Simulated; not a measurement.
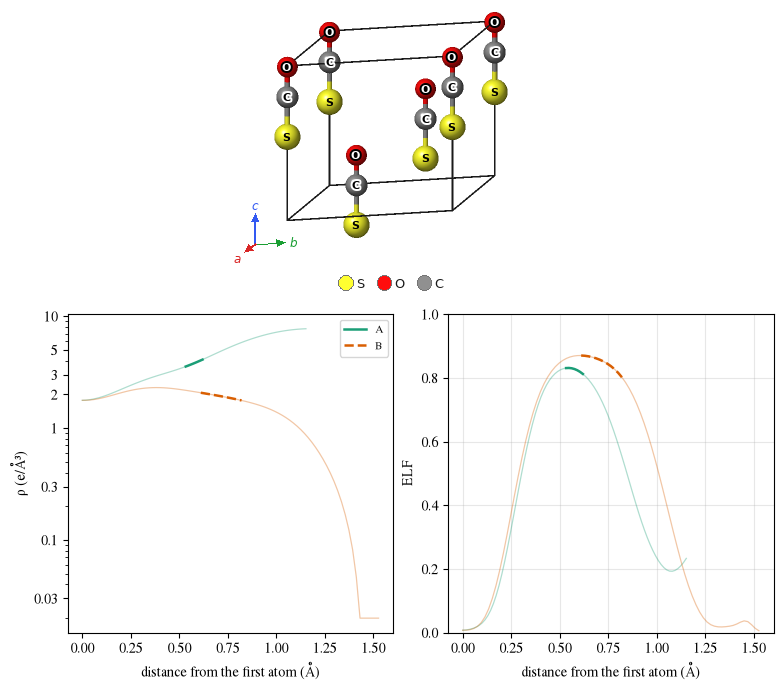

Figure. CSO. Valence pseudo-density and electron localisation function along straight lines between neighbouring atoms. Thin, pale parts lie inside the atomic spheres. The structure is drawn too.

Space group R3m; a structure from a database of computed crystals, not necessarily the ambient phase; not relaxed (largest force 2.0 eV/Å); computed pressure about 4 GPa in this cell.

Method: Kohn-Sham DFT of a periodic cell, PBEsol, built-in PAW.

In a PAW calculation such maps are meaningful between the atoms, not at the nuclei.

Input

```
crystal:
  lattice:
    - [3.2267458917, 1.8629626092, 1.9822116695]
    - [-3.2267458917, 1.8629626092, 1.9822116695]
    - [0.0, -3.7259252184, 1.9822116695]
  atoms:
    - { symbol: S, position: [0.541004, 0.541004, 0.541004] }
    - { symbol: O, position: [0.991493, 0.991493, 0.991493] }
    - { symbol: C, position: [0.797703, 0.797703, 0.797703] }
hamiltonian:
  xc: pbesol
  pseudopotentials: { kind: paw }
kpoints:
  mp_grid: { grid: [7, 7, 7] }
scf:
  occupations: { method: fermi_dirac, width: 0.05 }
output:
  forces: true
  stress: true
  eigenvalues: true
  write_density: true
  write_potential: true
  elf: true
  volumetric_format: npy
```

Command:

```sh
dft run input.yaml --threads 2 --pin off --max-ram 5632MiB --backend cpu --events-out ev --progress --plain --runs-dir out
```

Below, planes, directions and counts refer to the conventional cell (a = 6.45 Å, b = 6.45 Å, c = 5.95 Å, α = 90.00°, β = 90.00°, γ = 120.00°).

Question: Which curve belongs to which contact (C–O and C–S)? The first atom named is at distance zero.

Answer: Curve A: C–O (1.15 Å): the density is about 3.8 e/Å³ at the midpoint; the ELF peaks at about 0.85 between the atoms (inside overlapping PAW spheres, so only a guide): a short, multiple covalent bond. Curve B: C–S (1.53 Å): the density is about 1.9 e/Å³ at the midpoint; the ELF peaks at about 0.85 between the atoms; localised, covalent bonding.
